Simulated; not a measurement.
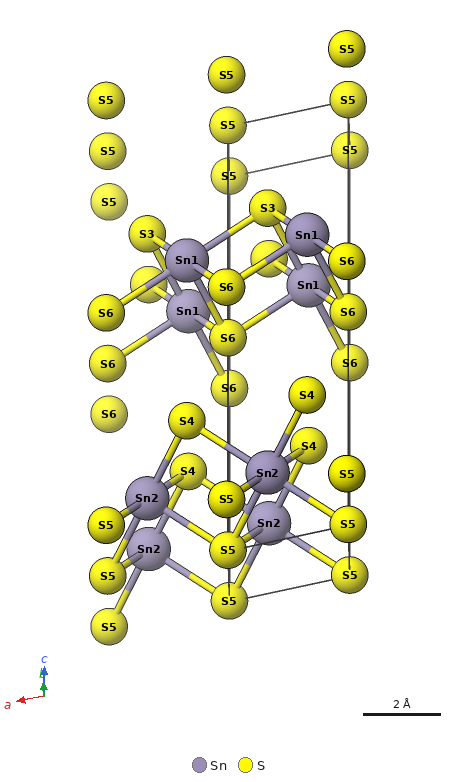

Figure 1. The structure as given in the input (ball-and-stick view of the cell of the calculation, repeated 2 × 2 × 1, seen at an oblique angle; atoms are numbered from 1 in the order of the input). Near neighbours in the crystal (not all of them lie inside the picture): Sn has 6 S at 2.57 Å; S has 3 Sn at 2.57 Å.

## What a change does: single-point calculation on SnS2

System: SnS2 (P6₃mc, 6 atoms in the cell).
Method of the first run: DFT, PBE, plane waves, PAW, no spin polarisation.

The structure derives from a Materials Project entry. The geometry comes from this level: r2scan-rvv10. Text and figures count atoms from 1; the logs count them from 0 in places.

**Input, the first run**
```yaml
crystal:
  lattice:
    - [3.6608685894, 0.0, 0.0]
    - [-1.8304342947, 3.1704051983, 0.0]
    - [0.0, 0.0, 11.9399500429]
  atoms:
    - { symbol: Sn, position: [0.3333333333, 0.6666666667, 0.6250356553] }
    - { symbol: Sn, position: [0.6666666667, 0.3333333333, 0.1250356553] }
    - { symbol: S, position: [0.6666666667, 0.3333333333, 0.7476054851] }
    - { symbol: S, position: [0.3333333333, 0.6666666667, 0.2476054851] }
    - { symbol: S, position: [0.0, 0.0, 0.0023608594] }
    - { symbol: S, position: [0.0, 0.0, 0.5023608594] }
kpoints:
  mp_grid: { grid: [6, 6, 2] }
hamiltonian:
  xc: pbe
scf:
  occupations: { method: cold, width: 0.001 }
  n_extra_bands: 5
output:
  forces: true
  stress: true
  eigenvalues: true
```

Command:
```bash
dft run input.yaml --threads 4 --pin off --max-ram 4608MiB --backend cpu --events-out ev --progress --plain --runs-dir out
```

Hardware: 4 threads of Intel Xeon @ 2.50GHz (Skylake/Cascade Lake), 189 GiB of memory available, shared host.

**Output, shortened to warnings, some set-up lines, iterations and results (the first run)**
```
Basis set: ecut = 420 eV, 2691 PW (Γ), exchange–correlation on 50×50×160 points (8 copies of the dense FFT grid, shifted against one another)
Symmetry: 12 space group operations
k-points: 14 of 72
Initial density: superposition of atomic densities (neutral atoms: chi_scale 0, normalization atom), corrected by the library's trained network
[...]
SCF iter   1: F=—  HF=-15658.849581 eV  |F-HF|=—  |Δ(HF+E_count)|=         —  Δρ=1.15e-3  dr2=1.52e-3  ethr=1.77e-3  ⟨swp⟩=7.4  Hψ=2060  notcnv=0
SCF iter   2: F=—  HF=-15658.848466 eV  |F-HF|=—  |Δ(HF+E_count)|=   1.11e-3  S|Δr|=    0.00e0  Δρ=6.31e-4  dr2=4.68e-4  ethr=2.92e-6  ⟨swp⟩=3.1  Hψ=1012  notcnv=0  defer=14
SCF iter   3: F=—  HF=-15658.848693 eV  |F-HF|=—  |Δ(HF+E_count)|=   2.27e-4  S|Δr|=    0.00e0  Δρ=2.99e-4  dr2=8.01e-5  ethr=9.01e-7  ⟨swp⟩=3.0  Hψ=884  notcnv=0  defer=14
SCF iter   4: F=—  HF=-15658.848692 eV  |F-HF|=—  |Δ(HF+E_count)|=   6.04e-7  S|Δr|=    0.00e0  Δρ=1.23e-4  dr2=1.42e-5  ethr=1.54e-7  ⟨swp⟩=2.1  Hψ=831  notcnv=0  defer=14
SCF iter   5: F=—  HF=-15658.848688 eV  |F-HF|=—  |Δ(HF+E_count)|=   3.79e-6  S|Δr|=    0.00e0  Δρ=2.99e-5  dr2=1.49e-6  ethr=2.73e-8  ⟨swp⟩=2.2  Hψ=844  notcnv=0  defer=14
SCF iter   6: F=—  HF=-15658.848688 eV  |F-HF|=—  |Δ(HF+E_count)|=   5.77e-7  S|Δr|=    0.00e0  Δρ=8.68e-6  dr2=1.12e-7  ethr=2.87e-9  ⟨swp⟩=2.0  Hψ=784  notcnv=0  defer=14
SCF iter   7: F=-15658.848688 eV  HF=-15658.848688 eV  |F-HF|=4.82e-9  |Δ(HF+E_count)|=   1.79e-8  S|Δr|=    0.00e0  Δρ=2.34e-6  dr2=1.09e-8  ethr=1.92e-10  ⟨swp⟩=8.6  …
SCF 1 converged in 7 iterations: F = -15658.848688 eV  dr2 = 1.09e-8
SCF converged after 7 iterations
Stability not checked: this state was not tested for a lower state beside it, because cold or Methfessel-Paxton smearing, or corrected tetrahedra, fill the levels in a way that the test cannot read (fill_not_monotonic; see scf.lower_state_search)
Free energy (F): -15658.848688 eV
Harris-Foulkes:  -15658.848688 eV  (|F-HF|=4.82e-9)
Internal energy: -15658.848688 eV  (E = F + TS)
E sigma→0 (E₀):  -15658.848688 eV
Fermi energy:    6.852297 eV
Step filling:    the computed levels leave a gap of 1.3004 eV = 1300.4 smearing widths at the electron count; against every level under it full and every level over it empty, smearing changes F+E_penalty+E_count by +0.00e0 meV and its σ→0 estimate by +0.00e0 meV
--- Per-component energies (eV) ---
  E_band       = -250.951137
  E_kinetic    = 802.268368
  E_local      = -3280.274756  (includes V_loc(G=0)·N_el)
  E_nonlocal   = 54.122664
  E_hartree    = 1730.618227
  E_xc         = -1149.826811
  E_vxc        = -538.062406  (∫ρ·V_xc dr)
  E_paw        = -10686.742388  (= ΣΔE_a)
  E_vpaw       = -750.243094  (= ΣTr[D̂ρ^β])
  E_aug_tail   = 0.000005  (compensation charges beyond the density's cutoff)
  E_ewald      = -3129.013996
  E_smearing   = -0.000000  (= −TS)
  E_closure    = 0.000000  (closes the sum)
  Σ components = -15658.848688   (vs F -15658.848688, Δ=0.00e0)
--- Forces (eV/Å), atoms counted from 1 ---
  atom   1  Sn     0.00000000    -0.00000000    -0.00086329
  atom   2  Sn     0.00000000     0.00000000    -0.00086329
  atom   3  S     -0.00000000    -0.00000000     0.21460840
  atom   4  S     -0.00000000     0.00000000     0.21460840
  atom   5  S      0.00000000    -0.00000000    -0.21376931
  atom   6  S     -0.00000000     0.00000000    -0.21376931
  max |Σ_I F_I| component: 4.84e-5 eV/Å
--- Stress (GPa, compression-positive) ---
        3.105864       0.000000       0.000000
        0.000000       3.105864      -0.000000
        0.000000      -0.000000       3.133625
  P = ⅓ Tr σ = 3.1151 GPa (31.151 kbar)
```

The input of the second run differs as follows (lines with − go, lines with + come):
```diff
-  occupations: { method: cold, width: 0.001 }
+  occupations: { method: methfessel_paxton, width: 0.001 }
```

How does the second run compare with the first run?

The energy doesn't change within 0.01 meV per atom. The number of SCF iterations is the same.

**Output, shortened to warnings, some set-up lines, iterations and results (the second run)**
```
Basis set: ecut = 420 eV, 2691 PW (Γ), exchange–correlation on 50×50×160 points (8 copies of the dense FFT grid, shifted against one another)
Symmetry: 12 space group operations
k-points: 14 of 72
Initial density: superposition of atomic densities (neutral atoms: chi_scale 0, normalization atom), corrected by the library's trained network
[...]
SCF iter   1: F=—  HF=-15658.849581 eV  |F-HF|=—  |Δ(HF+E_count)|=         —  Δρ=1.15e-3  dr2=1.52e-3  ethr=1.77e-3  ⟨swp⟩=7.4  Hψ=2060  notcnv=0
SCF iter   2: F=—  HF=-15658.848466 eV  |F-HF|=—  |Δ(HF+E_count)|=   1.11e-3  S|Δr|=    0.00e0  Δρ=6.31e-4  dr2=4.68e-4  ethr=2.92e-6  ⟨swp⟩=3.1  Hψ=1012  notcnv=0  defer=14
SCF iter   3: F=—  HF=-15658.848693 eV  |F-HF|=—  |Δ(HF+E_count)|=   2.27e-4  S|Δr|=    0.00e0  Δρ=2.99e-4  dr2=8.01e-5  ethr=9.01e-7  ⟨swp⟩=3.0  Hψ=884  notcnv=0  defer=14
SCF iter   4: F=—  HF=-15658.848692 eV  |F-HF|=—  |Δ(HF+E_count)|=   6.04e-7  S|Δr|=    0.00e0  Δρ=1.23e-4  dr2=1.42e-5  ethr=1.54e-7  ⟨swp⟩=2.1  Hψ=831  notcnv=0  defer=14
SCF iter   5: F=—  HF=-15658.848688 eV  |F-HF|=—  |Δ(HF+E_count)|=   3.79e-6  S|Δr|=    0.00e0  Δρ=2.99e-5  dr2=1.49e-6  ethr=2.73e-8  ⟨swp⟩=2.2  Hψ=844  notcnv=0  defer=14
SCF iter   6: F=—  HF=-15658.848688 eV  |F-HF|=—  |Δ(HF+E_count)|=   5.77e-7  S|Δr|=    0.00e0  Δρ=8.68e-6  dr2=1.12e-7  ethr=2.87e-9  ⟨swp⟩=2.0  Hψ=784  notcnv=0  defer=14
SCF iter   7: F=-15658.848688 eV  HF=-15658.848688 eV  |F-HF|=4.82e-9  |Δ(HF+E_count)|=   1.79e-8  S|Δr|=    0.00e0  Δρ=2.34e-6  dr2=1.09e-8  ethr=1.92e-10  ⟨swp⟩=8.6  …
SCF 1 converged in 7 iterations: F = -15658.848688 eV  dr2 = 1.09e-8
SCF converged after 7 iterations
Stability not checked: this state was not tested for a lower state beside it, because cold or Methfessel-Paxton smearing, or corrected tetrahedra, fill the levels in a way that the test cannot read (fill_not_monotonic; see scf.lower_state_search)
Free energy (F): -15658.848688 eV
Harris-Foulkes:  -15658.848688 eV  (|F-HF|=4.82e-9)
Internal energy: -15658.848688 eV  (E = F + TS)
E sigma→0 (E₀):  -15658.848688 eV
Fermi energy:    6.851589 eV
Step filling:    the computed levels leave a gap of 1.3004 eV = 1300.4 smearing widths at the electron count; against every level under it full and every level over it empty, smearing changes F+E_penalty+E_count by +0.00e0 meV and its σ→0 estimate by +0.00e0 meV
--- Per-component energies (eV) ---
  E_band       = -250.951137
  E_kinetic    = 802.268368
  E_local      = -3280.274756  (includes V_loc(G=0)·N_el)
  E_nonlocal   = 54.122664
  E_hartree    = 1730.618227
  E_xc         = -1149.826811
  E_vxc        = -538.062406  (∫ρ·V_xc dr)
  E_paw        = -10686.742388  (= ΣΔE_a)
  E_vpaw       = -750.243094  (= ΣTr[D̂ρ^β])
  E_aug_tail   = 0.000005  (compensation charges beyond the density's cutoff)
  E_ewald      = -3129.013996
  E_smearing   = -0.000000  (= −TS)
  E_closure    = 0.000000  (closes the sum)
  Σ components = -15658.848688   (vs F -15658.848688, Δ=0.00e0)
--- Forces (eV/Å), atoms counted from 1 ---
  atom   1  Sn     0.00000000    -0.00000000    -0.00086329
  atom   2  Sn     0.00000000     0.00000000    -0.00086329
  atom   3  S     -0.00000000    -0.00000000     0.21460840
  atom   4  S     -0.00000000     0.00000000     0.21460840
  atom   5  S      0.00000000    -0.00000000    -0.21376931
  atom   6  S     -0.00000000     0.00000000    -0.21376931
  max |Σ_I F_I| component: 4.84e-5 eV/Å
--- Stress (GPa, compression-positive) ---
        3.105864       0.000000       0.000000
        0.000000       3.105864      -0.000000
        0.000000      -0.000000       3.133625
  P = ⅓ Tr σ = 3.1151 GPa (31.151 kbar)
```

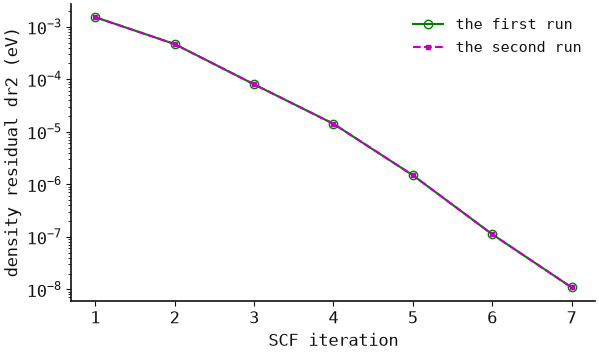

Figure 2. Convergence of the two runs: density residual dr2 against the SCF iteration. The first run takes 7 iterations in all, and the second run takes 7.

**The two runs side by side**

```tsv
quantity	the first run	the second run
outcome	converged	converged
free energy per atom (eV)	−2609.8081	−2609.8081
gap on the mesh (eV)	1.30	1.30
pressure (GPa)	3.12	3.12
largest force (eV/Å)	0.215	0.215
SCF iterations	7	7
irreducible k-points	14	14
plane waves at Γ	2691	2691
wall time (shared host)	2.9 s	3.1 s
```
